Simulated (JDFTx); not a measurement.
Geometry relaxation, with input and output: Hf (part 3 of 3)

The same run, continued: Hf (2 atoms in the cell); Kohn-Sham DFT of a periodic cell, LDA, SG15-PBE-1.2, no spin polarisation (JDFTx 1.7.0 (patched build)); cutoff 1088.45 eV, 2×2×1 k-mesh, fermi-dirac of 0.05 eV. The structure derives from an entry of the Crystallography Open Database. The settings are looser than a standard set-up, so the numbers are not reference values.

Geometry of the input (Å; fractional positions):
```
3.1967  0.0000  0.0000
-1.5983  2.7684  0.0000
0.0000  0.0000  5.0578
Hf 0.6667  0.3333  0.7500
Hf 0.3333  0.6667  0.2500
```

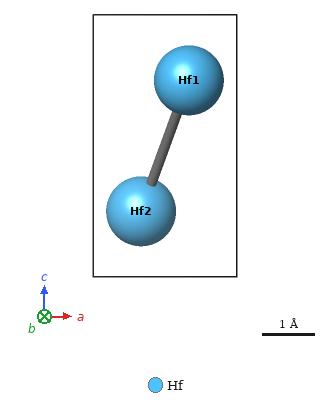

*The input geometry (ball-and-stick view of the cell of the calculation, along the b axis; atoms are numbered from 1 in the order of the input). An atom can appear more than once, as a periodic image.*

Settings noted for this run: functional set to LDA. The settings depart from the standard set-up of this series, which can bear on the numbers. Notes on the run: WARNING: this pseudopotential is for another kind of functional than that of the calculation, 'lda-PW'. Points of doubt noted for this run: coarse mesh. Spin–orbit coupling is left out, which matters for Hf.

Launch command: `jdftx -c 1 -i Hf.in -o Hf.out`.
